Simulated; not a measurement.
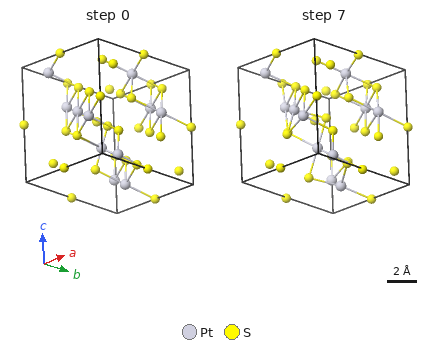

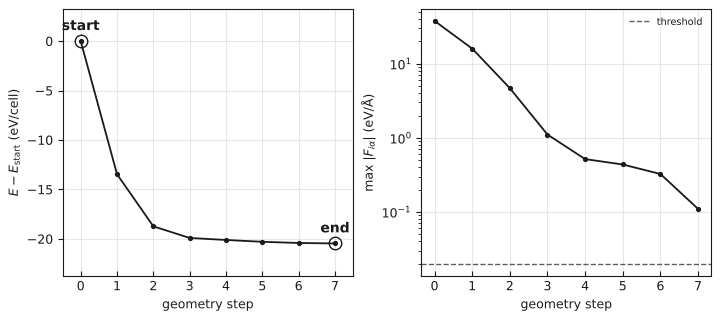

First and last geometry of a relaxation of a defect cell of composition Pt$_{11}$S$_{24}$ (started half-way along a vacancy jump, in the symmetry of that start), with the history of the run. The picture is a ball-and-stick view of the cell of the calculation (origin shifted), seen from a free direction.

Method: DFT PBE+D3(BJ), scalar-relativistic, plane waves, PAW. (plane-wave cutoff 420 eV; k-point mesh 3 × 3 × 3; occupations gaussian; smearing width 0.1 eV; no spin polarisation; atoms relaxed in a fixed cell; force threshold 0.02 eV/Å; at most 60 steps)

Q: Read the history and describe the run.

A: The run was cut off at its time limit before the relaxation converged, so the last structure is only a point on the way. Over 7 geometry steps the energy falls by 20.459 eV per cell of the calculation. The largest force component goes from 38 to 0.11 eV/Å. The largest moves, 0.61 Å, are those of S atoms. Largest moves by element: S 0.61 Å, Pt 0.17 Å. The cell doesn't change. Near-neighbour distances that change, for instance: S–S 3.056 → 2.163 Å, Pt–S 1.589 → 2.191 Å, Pt–S 2.991 → 2.565 Å, S–S 3.056 → 2.655 Å. New near contacts form: S–S (3.06 → 2.16 Å). Among the angles between lasting bonds that change: S–Pt–S 83.1° → 99.8°, Pt–S–Pt 100.4° → 88.9°, Pt–S–Pt 69.4° → 80.6°. Cost: 7.9 min on 4 threads of Intel(R) Xeon(R) Processor @ 2.30GHz, with other jobs on the host, peak memory 1.9 GiB.
